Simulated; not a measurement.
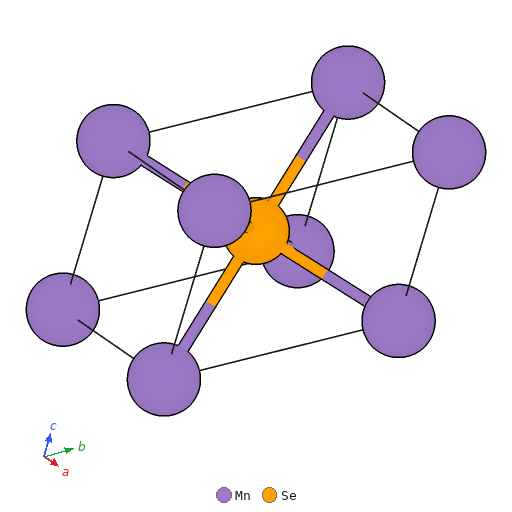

System: MnSe, space group Fm-3m (No. 225). The picture shows the cell.

The given structure:
```yaml
crystal:
  lattice:
    - [0.00000, 2.72400, 2.72400]
    - [2.72400, 0.00000, 2.72400]
    - [2.72400, 2.72400, 0.00000]
  atoms:
    - { symbol: Mn, position: [0.00000, 0.00000, 0.00000] }
    - { symbol: Se, position: [0.50000, 0.50000, 0.50000] }
```

One of the inputs:
```
crystal:
  lattice:
    - [0.0, 2.724, 2.724]
    - [2.724, 0.0, 2.724]
    - [2.724, 2.724, 0.0]
  atoms:
    - { symbol: Mn, position: [0.0, 0.0, 0.0], spin: 4.0 }
    - { symbol: Se, position: [0.5, 0.5, 0.5] }
basis:
  ecutwfc: 420
kpoints:
  mp_grid: { grid: [14, 14, 14] }
hamiltonian:
  xc: pbe
scf:
  occupations: { method: gaussian, width: 0.1 }
  lower_state_search: "off"
output:
  forces: true
  stress: true
  eigenvalues: true
  populations: true
magnetization:
  spin_polarized: true
relax:
  adjacent_minimum: "off"
  f_tol: 0.01
  max_steps: 60
  cell: { stress_tol: 0.05 }
```

Run as:
```bash
dft run input.yaml --threads 1 --pin off --max-ram 2560MiB --backend cpu --events-out ev --progress --plain --runs-dir out
```

How it was computed, with an electronic-structure code: several magnetic starts of one crystal ranked with cell and atoms relaxed in each order, signs over the magnetic atoms (u up, d down), a propagation vector with a half doubling the cell with reversed moments; plane-wave DFT of a periodic cell. Level: PBE.

- cell charge: 0 e
- exact exchange fraction: 0
- potentials: PAW default
- wave cutoff: 420 eV
- k mesh: 14x14x14
- k shift: none
- occupation rule: Gaussian
- occupation width: 0.1 eV

The k mesh is that of the cell as given; doubled cells use half as many points along the doubled vectors; key: 1 = non-magnetic; 2 = ferromagnetic; 3 = antiferromagnetic doubled q=(0 0 1/2).

What does the calculation give for the energy above the lowest of each magnetic start?

Among these starts the lowest is no. 3; the next, no. 2, is 63 meV/atom higher.

```tsv
magnetic start	energy above the lowest (meV/atom)	largest site moment (μB)	final order
no. 1	836	0.000	non-magnetic
no. 2	63	4.184	ferromagnetic
no. 3	0	4.164	antiferromagnetic
```

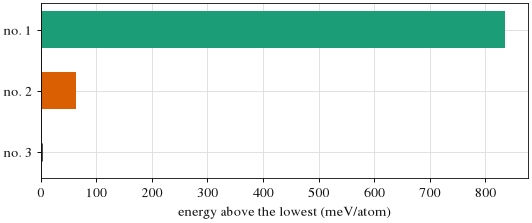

Timing: 3 timed runs behind this (PBE cell relaxation; inputs of 2 to 4 atoms) took 29 s to 2.2 min of wall time each, on one thread of Arm Neoverse V1. The hosts were shared with other jobs. The program was a development build.
